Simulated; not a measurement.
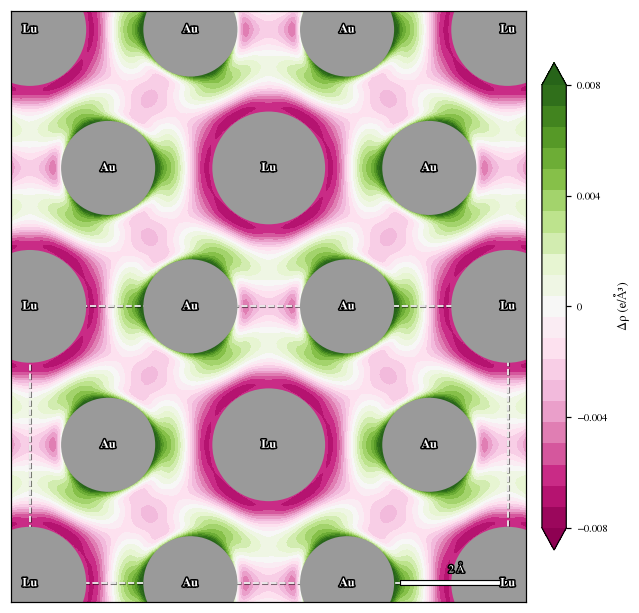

LuAu2: difference of two self-consistent densities at the same geometry, ρ(r2SCAN) − ρ(PBE), on the (11̄0) plane of the conventional cell. Grey discs cover the cores, where the PAW densities can't be compared. Cores are masked to 1.0 Å (Lu) and 0.9 Å (Au).

Space group I4/mmm. Spin-orbit coupling, left out here, splits and shifts the levels of such heavy elements, by tenths of an eV up to several eV. The cell comes from a database of computed structures, not from a measurement.

Both runs: unnamed code, scalar-relativistic, plane waves and PAW, same cutoff, k-points and PAW files (made with PBE).

What differs between the two levels of theory?

Against PBE, and outside the masked cores, the largest gain lies at the edge of the masked core of Au, and the largest loss lies at the edge of the masked core of Lu. Bader charges are Lu +1.68 and Au −0.84 e with PBE and Lu +1.77 and Au −0.89 e with r2SCAN. Among metals such charges hang on how the charge between the atoms is shared out. At this volume the pressure is 4 GPa with PBE and 1 GPa with r2SCAN.

Run times: 98 s (r2SCAN) and 64 s (base cell), on 1 thread of Arm Neoverse N1 (shared host).
